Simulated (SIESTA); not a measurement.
**Energy of MoSe2 along an even scaling of the cell**

System: MoSe2 (R3m, 3 atoms in the cell).
Method: Kohn-Sham DFT of a periodic cell, LDA, PseudoDojo 0.4 standard, converted to PSML, no spin polarisation (SIESTA 5.4.2).

The 7 runs differ only in the geometry, by an even scaling of the cell at fixed fractional positions. The structure derives from a Materials Project entry.

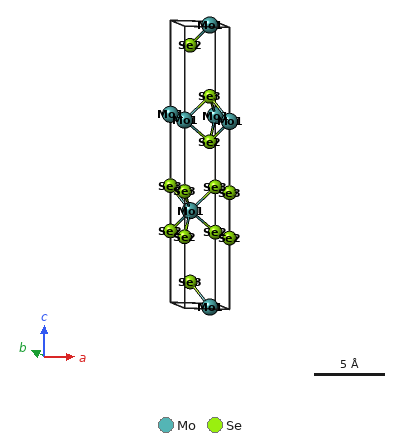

Figure 1. The structure of run 4 (ball-and-stick view of the cell 3 times as large as that of the calculation, set on its symmetry axes, seen slightly off an axis; atoms are numbered from 1 in the order of the input). An atom can appear more than once, as a periodic image.

### Input of run 4
```
SystemName                      MoSe2
SystemLabel                     MoSe2
NumberOfSpecies                 2
NumberOfAtoms                   3
%block ChemicalSpeciesLabel
  1  42 Mo
  2  34 Se
%endblock ChemicalSpeciesLabel

LatticeConstant                 1.0 Ang
%block LatticeVectors
     1.6600684646     0.9584409749     6.8597863850
    -1.6600684646     0.9584409749     6.8597863850
     0.0000000000    -1.9168819498     6.8597863850
%endblock LatticeVectors
AtomicCoordinatesFormat         Fractional
%block AtomicCoordinatesAndAtomicSpecies
     0.6667599600     0.6667599600     0.6667599600  1  Mo
     0.2530624500     0.2530624500     0.2530624500  2  Se
     0.4138445900     0.4138445900     0.4138445900  2  Se
%endblock AtomicCoordinatesAndAtomicSpecies

%block kgrid.MonkhorstPack
    9   0   0  0.0
    0   9   0  0.0
    0   0   9  0.0
%endblock kgrid.MonkhorstPack
XC.Functional                   LDA
XC.Authors                      PW92
PAO.BasisSize                   DZP
PAO.EnergyShift                 0.003 Ry
Mesh.Cutoff                     800 Ry
OccupationFunction              FD
ElectronicTemperature           0.05 eV
MaxSCFIterations                120
SCF.MustConverge                false
SCF.Mixer.Method                Pulay
SCF.Mixer.Weight                0.25
SCF.Mixer.History               8
SCF.DM.Tolerance                5.0e-05
SCF.H.Tolerance                 1.0e-03 eV
WriteForces                     true
Charge.Mulliken                 end
%block PAO.Basis
  Mo 5
  n=4 0 2
    3.234 0.000
  n=5 0 2
    8.826 0.000
  n=4 1 2
    3.729 0.000
  n=5 1 1
    8.826
  n=4 2 2
    6.749 0.000
  Se 4
  n=4 0 2
    5.129 0.000
  n=4 1 2
    6.695 0.000
  n=3 2 2
    2.657 0.000
  n=4 2 1
    6.695
%endblock PAO.Basis
```

Command:
```bash
siesta < MoSe2.fdf > MoSe2.out 2>&1
```

Lattice vectors (Å) and fractional positions of run 4:
```
   1.660068    0.958441    6.859786
  -1.660068    0.958441    6.859786
   0.000000   -1.916882    6.859786
Mo  0.666760  0.666760  0.666760
Se  0.253062  0.253062  0.253062
Se  0.413845  0.413845  0.413845
```

Run 5 differs from it as follows:
```diff
-     1.6600684646     0.9584409749     6.8597863850
-    -1.6600684646     0.9584409749     6.8597863850
-     0.0000000000    -1.9168819498     6.8597863850
+     1.6710626159     0.9647884511     6.9052167579
+    -1.6710626159     0.9647884511     6.9052167579
+     0.0000000000    -1.9295769022     6.9052167579
```

### Results, with one run withheld

```csv
run,volume per atom (Å³),"free energy per atom, from the lowest run given (meV)",pressure (GPa),gap on the mesh (eV)
1,20.519,26.14,7.77,1.16
2,20.956,9.47,4.54,1.14
3,21.392,1.06,1.69,1.12
4,21.829,0.00,−0.86,1.11
5,22.265,?,?,?
6,22.702,16.92,−5.17,1.07
7,23.139,33.57,−7.00,1.06
```

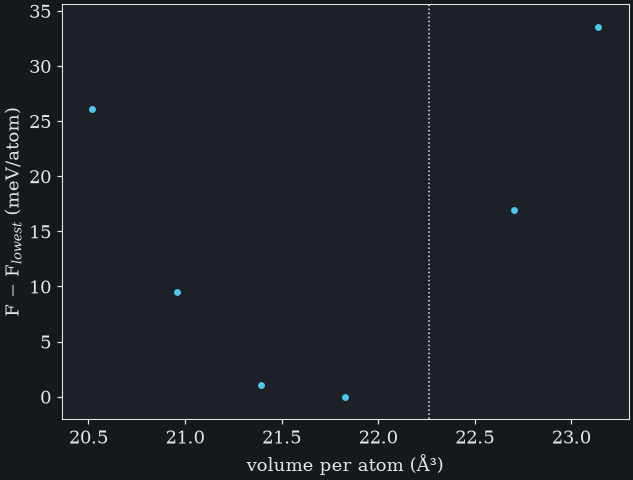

Figure 2. Free energy per atom of the runs given; the dotted line marks run 5.

Estimate the energy of run 5 from the others.

A cubic polynomial in V^(−2/3) (the Birch–Murnaghan form), fitted to the 6 runs given, misses them by under 0.01 meV per atom. With x = V^(−2/3) − 0.12844 Å⁻², it reads F = −0.37039 − 444.58 x + 1.1436e+06 x² + 2.7222e+06 x³ (meV per atom). At run 5 it gives 5.51 meV per atom, and the run itself gives 5.53. The slope of the fit gives a pressure −dF/dV of −3.14 GPa there, and the run prints −3.14 GPa. The fit has its minimum at 21.675 Å³ per atom, where V d²F/dV² gives 125 GPa. Cell shape and fractional positions are held, so this is the stiffness under even scaling; the relaxed bulk modulus wasn't computed and can be far lower in a crystal of layers, chains or molecules like this one. The gap on the mesh goes, without turning, from 1.16 eV in run 1 to 1.06 eV in run 7; run 5 has 1.09 eV. These are gaps of this functional on this mesh, which can miss the band edges; they aren't the measured gap.

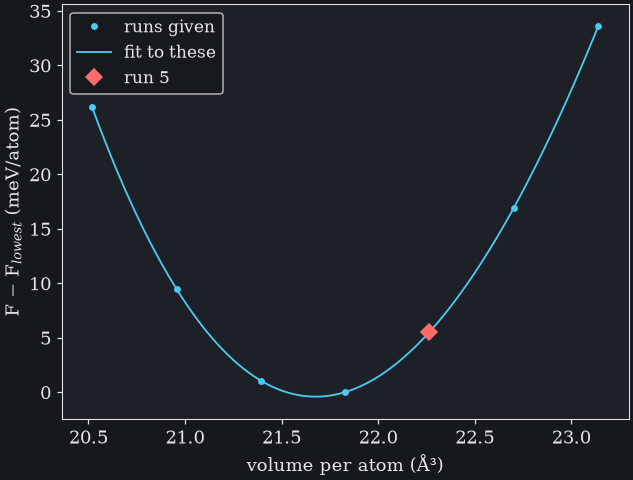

Figure 3. The fit and the withheld run.

### Some lines of the output (run 5)
```
[...]
outcell: Cell volume (Ang**3)        :     66.7965
stepf: Fermi-Dirac step function
siesta: Etot    =     -8502.485921
siesta: FreeEng =     -8502.485922
        iscf     Eharris(eV)        E_KS(eV)     FreeEng(eV)     dDmax    Ef(eV) dHmax(eV)
siesta: E_KS(eV) =            -8510.2174
siesta: E_KS - E_eggbox =     -8510.2174
siesta: Etot    =     -8510.217428
siesta: FreeEng =     -8510.217429
siesta:         Fermi =      -4.678166
siesta: Cell volume =         66.796451 Ang**3
    Orbital volume contribution        =           2.995111 eV
```

Notes: Points of doubt noted for this run: mulliken charges of long orbitals. With a small basis of atomic orbitals these values can differ much from converged plane-wave results.

Run times: 7 timed runs behind this (LDA single point; inputs of 3 atoms) needed 5.6 to 7.3 min of wall time each (median 5.9 min), on one thread of Arm Neoverse V1. Launch command of the longest: `siesta MoSe2.fdf > MoSe2.out 2>&1`. The hosts were shared with other jobs, which can slow a run.
